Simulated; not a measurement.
Single-point calculation, with input and output: CuSn32O32 (part 2 of 3)

The same run, continued: CuSn32O32 (defect cell, 65 atoms in the cell); DFT PBE, scalar-relativistic, plane waves, PAW, spin-polarised; cutoff 420 eV, 1×1×1 k-mesh, Gaussian smearing of 0.05 eV, collinear spins. The structure derives from an entry of the Crystallography Open Database.

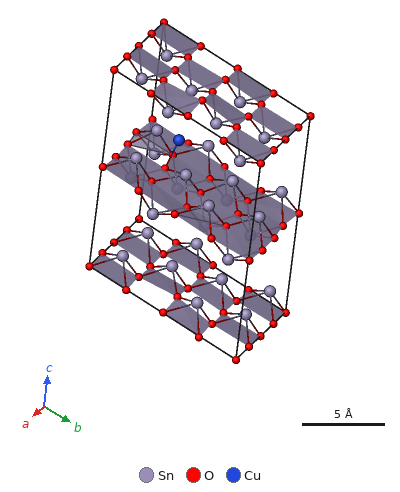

*The input geometry (polyhedral view of the cell of the calculation, seen slightly off an axis; polyhedra are completed across the faces of the cell). An atom can appear more than once, as a periodic image.*

## What the program printed, continued
```
SCF iter   1: F=—  HF=-217569.459758 eV  |F-HF|=—  |Δ(HF+E_count)|=         —  Δρ=2.80e-2 (↑2.60e-2 ↓2.80e-2)  dr2=5.07e1  dr2_m=1.80e-1  M=0.075 μB ∫|m|=0.172 μB  β_m=0.30  ethr=3.10e-3  ⟨swp⟩=6.0  Hψ=2992  notcnv=0  defer=40
preconditioner: auto → Kerker (q_TF=auto, 2.498 Å⁻¹)  [metal: Δε(μ)=0.007 eV  Ē_g=18.230 eV  σ=0.050 eV  W_gap=0.07  n_scr=290 (ndim 8)  ℏωp=28.3 eV  f_vac=0.000  D(μ)=22.47/eV (n_scr^D=128)]
spin=Collinear: Kerker preconditioning applied to the charge; magnetization (m = ρ↑ − ρ↓) channel mixes plain (no charge-response kernel on spin).
SCF iter   2: F=—  HF=-217564.070081 eV  |F-HF|=—  |Δ(HF+E_count)|=    5.39e0  Δρ=1.86e-2 (↑1.80e-2 ↓1.86e-2)  dr2=2.81e1  dr2_m=9.04e-2  M=0.081 μB ∫|m|=0.160 μB  β_m=0.30  ethr=3.10e-3  ⟨swp⟩=3.0  Hψ=1115  notcnv=0  defer=114
SCF iter   3: F=—  HF=-217558.464662 eV  |F-HF|=—  |Δ(HF+E_count)|=    5.61e0  Δρ=7.69e-3 (↑7.59e-3 ↓7.69e-3)  dr2=6.04e0  dr2_m=4.65e-2  M=0.085 μB ∫|m|=0.148 μB  β_m=0.30  ethr=3.10e-3  ⟨swp⟩=3.0  Hψ=1586  notcnv=0  defer=114
SCF iter   4: F=—  HF=-217557.302926 eV  |F-HF|=—  |Δ(HF+E_count)|=    1.16e0  Δρ=5.72e-3 (↑5.72e-3 ↓5.10e-3)  dr2=1.72e0  dr2_m=2.39e-2  M=0.093 μB ∫|m|=0.146 μB  β_m=0.30  ethr=9.17e-4  ⟨swp⟩=4.0  Hψ=1326  notcnv=0  defer=114
SCF iter   5: F=—  HF=-217557.129289 eV  |F-HF|=—  |Δ(HF+E_count)|=   1.74e-1  Δρ=3.46e-3 (↑3.46e-3 ↓3.25e-3)  dr2=7.16e-1  dr2_m=1.28e-2  M=0.102 μB ∫|m|=0.145 μB  β_m=0.30  ethr=2.61e-4  ⟨swp⟩=2.0  Hψ=1038  notcnv=0  defer=116
SCF iter   6: F=—  HF=-217557.095771 eV  |F-HF|=—  |Δ(HF+E_count)|=   3.35e-2  Δρ=1.76e-3 (↑1.76e-3 ↓1.35e-3)  dr2=9.94e-2  dr2_m=6.73e-3  M=0.113 μB ∫|m|=0.150 μB  β_m=0.30  ethr=1.09e-4  ⟨swp⟩=5.0  Hψ=1298  notcnv=0  defer=116
SCF iter   7: F=—  HF=-217557.085463 eV  |F-HF|=—  |Δ(HF+E_count)|=   1.03e-2  Δρ=1.48e-3 (↑1.07e-3 ↓1.48e-3)  dr2=6.19e-2  dr2_m=3.72e-3  M=0.126 μB ∫|m|=0.158 μB  β_m=0.30  ethr=1.51e-5  ⟨swp⟩=2.0  Hψ=1574  notcnv=0  defer=116
SCF iter   8: F=—  HF=-217557.096115 eV  |F-HF|=—  |Δ(HF+E_count)|=   1.07e-2  Δρ=8.25e-4 (↑5.01e-4 ↓8.25e-4)  dr2=2.13e-2  dr2_m=2.03e-3  M=0.141 μB ∫|m|=0.170 μB  β_m=0.30  ethr=9.40e-6  ⟨swp⟩=2.0  Hψ=1330  notcnv=0  defer=116
Mixer restart at iter 8: flushing history
spin-set hold released at iteration 8 (site moments contracting): the magnetisation degrees of freedom join the quasi-Newton model from the next iteration; the mixer history was flushed
SCF iter   9: F=—  HF=-217557.096958 eV  |F-HF|=—  |Δ(HF+E_count)|=   8.43e-4  Δρ=6.13e-4 (↑4.05e-4 ↓6.13e-4)  dr2=1.59e-2  dr2_m=1.11e-3  M=0.159 μB ∫|m|=0.186 μB  β_m=0.65  ethr=3.23e-6  ⟨swp⟩=1.0  Hψ=668  notcnv=0  defer=116
SCF iter  10: F=—  HF=-217557.098348 eV  |F-HF|=—  |Δ(HF+E_count)|=   1.39e-3  Δρ=1.33e-4 (↑1.33e-4 ↓1.32e-4)  dr2=4.37e-3  dr2_m=5.53e-5  M=0.266 μB ∫|m|=0.293 μB  β_m=0.82  ethr=2.42e-6  ⟨swp⟩=2.0  Hψ=880  notcnv=0  defer=116
SCF iter  11: F=—  HF=-217557.099314 eV  |F-HF|=—  |Δ(HF+E_count)|=   9.66e-4  Δρ=2.91e-4 (↑2.35e-4 ↓2.91e-4)  dr2=2.75e-3  dr2_m=1.08e-4  M=0.408 μB ∫|m|=0.449 μB  β_m=0.76  ethr=6.64e-7  ⟨swp⟩=2.0  Hψ=1328  notcnv=0  defer=116
SCF iter  12: F=—  HF=-217557.100543 eV  |F-HF|=—  |Δ(HF+E_count)|=   1.23e-3  Δρ=3.76e-4 (↑3.76e-4 ↓3.18e-4)  dr2=3.71e-3  dr2_m=1.47e-4  M=0.545 μB ∫|m|=0.603 μB  β_m=0.57  ethr=4.17e-7  ⟨swp⟩=2.0  Hψ=1328  notcnv=0  defer=116
SCF iter  13: F=—  HF=-217557.101012 eV  |F-HF|=—  |Δ(HF+E_count)|=   4.69e-4  Δρ=1.88e-4 (↑1.88e-4 ↓1.48e-4)  dr2=5.96e-4  dr2_m=1.65e-4  M=0.645 μB ∫|m|=0.718 μB  β_m=0.79  ethr=4.17e-7  ⟨swp⟩=2.0  Hψ=1328  notcnv=0  defer=116
SCF iter  14: F=—  HF=-217557.103391 eV  |F-HF|=—  |Δ(HF+E_count)|=   2.38e-3  Δρ=1.63e-4 (↑1.63e-4 ↓1.28e-4)  dr2=4.21e-4  dr2_m=9.29e-5  M=0.821 μB ∫|m|=0.932 μB  β_m=0.58  ethr=9.05e-8  ⟨swp⟩=3.0  Hψ=1002  notcnv=0  defer=116
SCF iter  15: F=—  HF=-217557.104480 eV  |F-HF|=—  |Δ(HF+E_count)|=   1.09e-3  Δρ=4.80e-5 (↑4.80e-5 ↓4.06e-5)  dr2=5.18e-5  dr2_m=6.35e-6  M=0.920 μB ∫|m|=1.072 μB  β_m=0.75  ethr=6.39e-8  ⟨swp⟩=3.0  Hψ=1536  notcnv=0  defer=116
SCF iter  16: F=—  HF=-217557.105510 eV  |F-HF|=—  |Δ(HF+E_count)|=   1.03e-3  Δρ=3.20e-5 (↑2.52e-5 ↓3.20e-5)  dr2=2.33e-5  dr2_m=2.22e-6  M=0.922 μB ∫|m|=1.076 μB  β_m=0.81  ethr=7.87e-9  ⟨swp⟩=2.0  Hψ=1074  notcnv=0  defer=124
SCF iter  17: F=—  HF=-217557.105503 eV  |F-HF|=—  |Δ(HF+E_count)|=   6.91e-6  Δρ=1.70e-5 (↑1.54e-5 ↓1.70e-5)  dr2=1.97e-6  dr2_m=2.35e-6  M=0.920 μB ∫|m|=1.074 μB  β_m=0.80  ethr=3.54e-9  ⟨swp⟩=2.0  Hψ=1327  notcnv=0  defer=124
SCF iter  18: F=—  HF=-217557.105524 eV  |F-HF|=—  |Δ(HF+E_count)|=   2.13e-5  Δρ=4.13e-6 (↑4.13e-6 ↓3.83e-6)  dr2=6.89e-7  dr2_m=9.28e-8  M=0.931 μB ∫|m|=1.092 μB  β_m=0.86  ethr=2.99e-10  ⟨swp⟩=3.5  Hψ=1597  notcnv=0  defer=124
SCF iter  19: F=—  HF=-217557.105523 eV  |F-HF|=—  |Δ(HF+E_count)|=   9.18e-7  Δρ=4.68e-6 (↑4.68e-6 ↓4.28e-6)  dr2=2.44e-7  dr2_m=1.52e-7  M=0.928 μB ∫|m|=1.087 μB  β_m=0.80  ethr=1.05e-10  ⟨swp⟩=3.0  Hψ=1549  notcnv=0  defer=124
SCF iter  20: F=—  HF=-217557.105525 eV  |F-HF|=—  |Δ(HF+E_count)|=   1.25e-6  Δρ=1.76e-6 (↑1.64e-6 ↓1.76e-6)  dr2=1.26e-7  dr2_m=3.46e-9  M=0.930 μB ∫|m|=1.090 μB  β_m=0.68  ethr=1.52e-11  ⟨swp⟩=14.0  Hψ=4560  notcnv=0
SCF iter  21: F=—  HF=-217557.105525 eV  |F-HF|=—  |Δ(HF+E_count)|=   1.31e-9  Δρ=7.04e-7 (↑5.73e-7 ↓7.04e-7)  dr2=1.87e-8  dr2_m=1.96e-9  M=0.930 μB ∫|m|=1.090 μB  β_m=0.84  ethr=1.52e-11  ⟨swp⟩=3.5  Hψ=1713  notcnv=0
SCF iter  22: F=-217557.105525 eV  HF=-217557.105525 eV  |F-HF|=3.73e-9  |Δ(HF+E_count)|=   9.72e-9  Δρ=3.45e-7 (↑3.39e-7 ↓3.45e-7)  dr2=6.37e-9  dr2_m=2.75e-10  M=0.930 μB ∫|m|=1.091 μB  ethr=2.84e-12  ⟨swp⟩=3.0  Hψ=1565  notcnv=0
SCF 1 converged in 22 iterations: F = -217557.105525 eV  dr2 = 6.37e-9
  greatest PAW one-centre occupation: 1.000 electrons in one spin orbital (limit 2), on the Cu atom at site 64 (counted from 0), in its partial waves of l = 0
SCF converged after 22 iterations
Magnetization: 0.9298 μB (329.9649 up, 329.0351 down)
Absolute magnetization: 1.0988 μB (∫|ρ↑−ρ↓|, with the PAW one-centre terms)
Spin contamination: 0.0013 ħ² per cell (⟨S²⟩ above its minimum at these occupations)
Per-site moments (μB) at R_I (Å): [(0.0024900531866284344, 0.9085276294137861), (0.0028716801684405056, 0.9177208214342638), (0.0013921963041992002, 0.8801328972175548), (0.002279321107256808, 0.9046874227244822), (0.0018678351068208115, 0.8813584166866247), (0.002129576746966841, 0.9033793338120119), (0.002260670004238969, 0.905416676037502), (0.003095103712189354, 0.9201574253614236), (0.00301657037049227, 0.9141902496268444), (0.0024917417144388787, 0.911389470539567), (0.002862498880313576, 0.9172288712302294), (0.002484222941279824, 0.9108122281878472), (0.003031045870790642, 0.9146830590164629), (0.00249255488762397, 0.9087006471585365), (0.0030281028733287565, 0.9197326066411792), (0.002382394435533288, 0.8940039286491568), (0.002873904264349029, 0.9095519566923131), (0.0020657093564216454, 0.8971340344212464), (0.0012853639904961253, 0.8855803449688364), (0.002721835046712244, 0.918232657291264), (0.002606225538982952, 0.9174592495695169), (0.0020554221051068645, 0.8977527917602948), (0.0012883826189799168, 0.8854471618240256), (0.00295813338639244, 0.9092450806589216), (0.0029385595093379146, 0.9136335825065347), (0.002713454442784451, 0.9179049699635405), (0.0029110193683421306, 0.9102600954395172), (0.0030631582112145093, 0.922781439234003), (0.0030498074664922097, 0.9224622971432084), (0.002615911445631908, 0.917786634767391), (0.002921152371050787, 0.9143975061319097), (0.0029568872699836557, 0.9102475404174714), (0.0010977465893600934, 0.9211912176649362), (0.0007574666088474871, 0.9085276294137861), (0.0007330466438195886, 0.9152343641075339), (0.001087131158963019, 0.9215031811983736), (0.0013056906579137677, 0.9095519566923131), (0.0013089690411972235, 0.9021132900064455), (0.0014049087745395138, 0.8920180495629032), (0.0010335303540304507, 0.9017863425065972), (0.0013353556276769383, 0.9102600954395172), (0.001302858559382795, 0.901423205864284), (0.001408197110453963, 0.8923702959860343), (0.0010599026682179642, 0.9010533176343422), (0.0007172396662766674, 0.9139945333868943), (0.0010886047025773006, 0.9212003536369284), (0.0010973435383475607, 0.9213993785892804), (0.0007425009846835233, 0.9087006471585365), (-0.0017723138485353277, 0.9141902496268444), (-0.0017713465025061543, 0.911389470539567), (-0.0018207994053637154, 0.8971340344212464), (-0.0015198135233233827, 0.8855803449688364), (-0.0015033800050727355, 0.8801328972175548), (-0.0017794513183186072, 0.9174592495695169), (-0.002047534615388369, 0.9197326066411792), (-0.0012913235727121087, 0.8410998467969796), (-0.0013813997433883619, 0.9033793338120119), (-0.002055440673405302, 0.8940039286491568), (-0.0015958388453122677, 0.8813584166866247), (-0.0018413227385008894, 0.9179049699635405), (-0.0018190951864920301, 0.8977527917602948), (-0.0015086454129053554, 0.8854471618240256), (-0.0017739984244844063, 0.9146830590164629), (-0.0017731697834775914, 0.9108122281878472), (0.012561939815559019, 0.8410998467969796)]
Free energy (F): -217557.105525 eV
Harris-Foulkes:  -217557.105525 eV  (|F-HF|=3.73e-9)
Internal energy: -217557.100050 eV  (E = F + TS)
E sigma→0 (E₀):  -217557.102787 eV
Entropy (-TS):   -0.005474 eV (-0.084 meV/atom)
Fermi energy:    10.101705 eV
--- Per-component energies (eV) ---
  E_band       = -3293.676263
  E_kinetic    = 11876.907627
  E_local      = -47303.052454  (includes V_loc(G=0)·N_el)
  E_nonlocal   = 910.481722
  E_hartree    = 25208.429315
  E_xc         = -14689.378755
  E_vxc        = -6198.018545  (∫ρ·V_xc dr)
  E_paw        = -139106.442850  (= ΣΔE_a)
  E_vpaw       = -12996.933662  (= ΣTr[D̂ρ^β])
  E_aug_tail   = 0.077126  (compensation charges beyond the density's cutoff)
  E_ewald      = -54454.121782
  E_smearing   = -0.005474  (= −TS)
  E_closure    = -0.000000  (closes the sum)
  Σ components = -217557.105525   (vs F -217557.105525, Δ=0.00e0)
--- Forces (eV/Å), atoms counted from 1 ---
  atom   1  Sn     0.00475870     0.00154576     0.00024607
  atom   2  Sn    -0.00024012     0.00146583     0.00298227
  atom   3  Sn    -0.00046320    -0.00053458    -0.00951513
  atom   4  Sn    -0.00004323    -0.00005326     0.00337374
  atom   5  Sn    -0.00020592     0.00597783    -0.01037774
  atom   6  Sn     0.00004672    -0.00460746    -0.00122532
  atom   7  Sn     0.00143199     0.00095421     0.00331922
  atom   8  Sn     0.00019367    -0.00349145     0.00202918
  atom   9  Sn    -0.00043200     0.00215143     0.00133652
  atom  10  Sn     0.00056292     0.00016044    -0.00056219
  atom  11  Sn    -0.00147281    -0.00196090    -0.00207539
  atom  12  Sn     0.00004398    -0.00337977     0.00118455
  atom  13  Sn    -0.00092235    -0.00074352     0.00664440
  atom  14  Sn    -0.00274259    -0.00130491    -0.00297257
  atom  15  Sn    -0.00014309    -0.00119920     0.00458599
  atom  16  Sn     0.00100222     0.00028876     0.00258809
  atom  17  Sn     0.00217576    -0.00099625    -0.00153536
  atom  18  Sn     0.00459842    -0.00141765     0.00183512
  atom  19  Sn     0.00307512     0.00046768    -0.00202338
  atom  20  Sn    -0.00180447     0.00161947     0.00138495
  atom  21  Sn    -0.00121547     0.00021371    -0.00137696
  atom  22  Sn    -0.00538053     0.00126529     0.00090315
  atom  23  Sn    -0.00086200     0.00334709    -0.00658926
  atom  24  Sn    -0.00043686     0.00040591    -0.00434996
  atom  25  Sn     0.00290575    -0.00242430    -0.00587791
  atom  26  Sn     0.00058783    -0.00309311    -0.00331905
  atom  27  Sn     0.00083327     0.00013454    -0.00222838
  atom  28  Sn     0.00130183     0.00298529     0.00115848
  atom  29  Sn    -0.00064435     0.00183480    -0.00013959
  atom  30  Sn     0.00276458    -0.00030450     0.00328752
  atom  31  Sn     0.00036944    -0.00143197    -0.00601767
  atom  32  Sn     0.00269977     0.00091571    -0.00143000
  atom  33  O     -0.00002893    -0.00040911    -0.00317304
  atom  34  O      0.00049795     0.00375198    -0.00113908
  atom  35  O      0.00184512     0.00025517     0.00245317
  atom  36  O      0.00216620     0.00038303    -0.00105329
  atom  37  O     -0.01021014    -0.00722233     0.00141458
  atom  38  O     -0.00230807     0.00399222    -0.00242633
  atom  39  O     -0.01469012     0.00650703     0.00321044
  atom  40  O     -0.00278553    -0.00072314    -0.00079616
  atom  41  O      0.01042340    -0.01117302     0.00555768
  atom  42  O     -0.00112656     0.00099816    -0.00590765
  atom  43  O      0.01108967     0.01128811     0.00363235
  atom  44  O     -0.00081094     0.00295095    -0.00077064
  atom  45  O     -0.00017546     0.00268048     0.00159791
  atom  46  O     -0.00329366     0.00287147    -0.00145469
  atom  47  O      0.00041099     0.00253540    -0.00319706
  atom  48  O     -0.00424994     0.00466066     0.00341982
  atom  49  O     -0.00088649    -0.00587352     0.00249102
  atom  50  O      0.00105849    -0.00153558     0.00263175
  atom  51  O     -0.00207136     0.00321011    -0.00219092
  atom  52  O     -0.00109241     0.00014570    -0.00202748
  atom  53  O     -0.00057123     0.00441213     0.00102604
  atom  54  O     -0.00066009    -0.00527645    -0.00536717
  atom  55  O      0.00049016    -0.00018536    -0.00031999
  atom  56  O      0.00058651    -0.00600719     0.02999239
  atom  57  O      0.00342264    -0.00114592     0.00943290
  atom  58  O      0.00370320    -0.00398993     0.00251072
  atom  59  O     -0.00092830    -0.00258168     0.00232233
  atom  60  O      0.00013734    -0.00119946    -0.00166451
  atom  61  O     -0.00271785     0.00089966    -0.00108102
  atom  62  O     -0.00113424    -0.00040046     0.00097954
  atom  63  O     -0.00116379    -0.00018888     0.00262263
  atom  64  O      0.00330215     0.00193570     0.00220394
  atom  65  Cu    -0.00057193    -0.00435811    -0.02017655
  max |Σ_I F_I| component: 3.01e-6 eV/Å
--- Band table (eV) ---
  k-point 0 ↑: bands = ["-102.6893", "-60.2242", "-60.0157", "-59.9990", "-11.9461", "-11.8817", "-11.8625", "-11.8496", "-11.8214", "-11.8111", ... 186 levels left out ..., "0.7894", "1.2420", "1.3049", "1.4095", "1.4279", "1.6009", "1.6212", "1.6247", "1.6765", "1.6884", "1.7071", "1.7101", "1.7741", "2.3524", "2.4493", "2.5365", "2.5550", "2.6016", "2.7485", "2.7488", "2.7631", "2.7746", "2.9951", "3.0287", "3.0383", "3.0601", "3.0604", "3.0825", "3.1069",
      "3.1107", "3.1833", "3.7658", "3.8493", "3.8727", "3.9030", "3.9067", "3.9250", "3.9607", "3.9634", "4.1037", "4.1149", "4.2225", "4.2324", "4.4119", "4.6069", "4.7429", "4.7806", "4.7858", "4.8184", "5.0506", "5.1216", "5.1293", "5.2154", "5.2235", "5.2380", "5.3553", "5.3902", "5.4272", "5.4381", "5.4496", "5.5078", "5.5124", "5.5257", "5.5354", "5.5404", "5.5740", "5.5747", "5.6085", "5.6106",
      "5.6216", "5.6758", "5.7461", "5.7938", "5.8057", "5.8179", "5.8216", "5.8252", "5.8633", "5.8848", "6.2041", "6.4799", "6.5784", "6.6406", "6.7157", "6.7493", "6.7969", "6.8438", "6.8634", "6.8650", "6.9670", "7.0217", "7.0649", "7.0715", "7.0970", "7.1120", "7.1628", "7.1845", "7.2043", "7.2232", "7.3480", "7.3861", "7.3875", "7.4519", "7.4808", "7.4817", "7.5076", "7.5203", "7.5324", "7.5368",
      "7.5412", "7.5555", "7.6467", "7.7171", "7.8068", "7.8176", "7.8204", "7.8331", "7.9372", "8.1483", "8.2988", "8.3369", "8.3514", "8.3855", "8.4656", "8.8393", "8.8836", "8.9179", "8.9186", "8.9420", "8.9573", "9.0089", "9.1124", "9.7836", "10.0377", "10.4066", "11.5489", "11.7881", "11.9937", "12.0746", "12.0825", "12.1109", "12.1634", "12.1784", "12.2093", "12.3004", "12.3108", "12.3940", "12.4226", "12.4825",
      "12.4837", "12.5207", "12.5273", "12.5395", "12.5625", "12.6177", "12.6600", "12.7057", "12.7602", "12.8031", "12.9402", "12.9615", "13.2650", "13.2984", "13.3196", "13.3375", "13.8169", "13.8667", "13.8750", "13.9067", "13.9219", "13.9583", "13.9688", "13.9867", "14.0756", "14.1283", "14.2573", "14.3091", "14.3268", "14.6123", "14.7447", "14.8899", "15.3098", "15.3149", "15.3584", "15.3881", "15.4549", "15.4954", "15.5007", "15.5146",
      "15.5385", "15.5651", "15.5901", "15.6564", "15.7558", "15.8448", "15.8677", "15.9128", "15.9607", "15.9690", "16.0393"]
```

The run behind this (65 atoms in its input) needed 1.8 min of wall time on 8 threads of Arm Neoverse V1, with a peak memory of 2.7 GiB. The command was `dft run input.yaml --threads 8 --pin off --max-ram 16384MiB --backend cpu --events-out ev --progress --plain --runs-dir out`. The host was shared with other jobs. The program was a development build.
